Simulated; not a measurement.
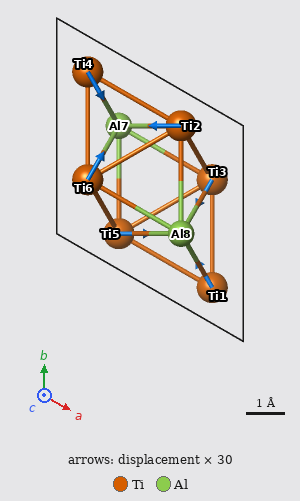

This is a relaxation of solid Ti₃Al (set up in P6_3/mmc). The starting structure is drawn; blue arrows show the displacements (the part carried along by the change of the cell is left out), 30 times their true length.

Style: ball-and-stick. Shown: the cell of the calculation, along the c axis.

Computed with DFT PBEsol, scalar-relativistic, plane waves, PAW.

Input file:
```yaml
crystal:
  lattice:
    - [5.764, 0.0, 0.0]
    - [-2.882, 4.9917704274, 0.0]
    - [0.0, 0.0, 4.664]
  atoms:
    - { symbol: Ti, position: [0.8333, 0.1667, 0.25] }
    - { symbol: Ti, position: [0.6666, 0.8333, 0.75] }
    - { symbol: Ti, position: [0.8333, 0.6666, 0.25] }
    - { symbol: Ti, position: [0.1667, 0.8333, 0.75] }
    - { symbol: Ti, position: [0.3334, 0.1667, 0.25] }
    - { symbol: Ti, position: [0.1667, 0.3334, 0.75] }
    - { symbol: Al, position: [0.3333333333, 0.6666666667, 0.25] }
    - { symbol: Al, position: [0.6666666667, 0.3333333333, 0.75] }
basis:
  ecutwfc: 420
kpoints:
  mp_grid: { grid: [6, 6, 8] }
hamiltonian:
  xc: pbesol
scf:
  occupations: { method: gaussian, width: 0.1 }
output:
  forces: true
  stress: true
  eigenvalues: true
  write_density: true
  write_potential: true
  elf: true
  volumetric_format: npy
relax:
  adjacent_minimum: "off"
  f_tol: 0.005
  max_steps: 80
  cell: { stress_tol: 0.05 }
```

Run as
```bash
dft run input.yaml --threads 2 --pin off --max-ram 5120MiB --backend cpu --events-out ev --progress --plain --runs-dir out
```

### What happened in the run?

After 3 accepted moves (5 points after the start) the energy has fallen by 12.5 meV per atom. Largest force component: 0.31 eV/Å at the start, 0.00014 eV/Å at the end. Pressure: −4.28 GPa at the start and 0.00 GPa at the end. The line search rejected the trial step at point 1 of the run, counted from 0. The SCF was repeated once at an unchanged geometry on a basis and grid sized afresh for the cell, which shifted the energy by 0.1 meV per atom at most. The largest moves relative to the cell, 0.029 Å, are those of Ti1, Ti2, Ti3, Ti4, Ti5 and Ti6. Ti6 goes along [1 2 0]. Al stays in place. The drawn cell changes as follows: a = b 5.764 → 5.688 Å (−1.3 %), c 4.664 → 4.608 Å (−1.2 %); the volume changes by −3.8 %. Near-neighbour distances that change, for instance: Ti1–Ti3 2.881 → 2.792 Å, Ti1–Al8 2.865 → 2.812 Å, Ti1–Al7 2.882 → 2.844 Å, Ti1–Ti2 2.865 → 2.846 Å. The space group stays P6_3/mmc (No. 194). The run took 27 s on 2 threads of Intel(R) Xeon(R) 6975P-C (Granite Rapids), with other jobs on the host, peak memory 0.58 GiB.
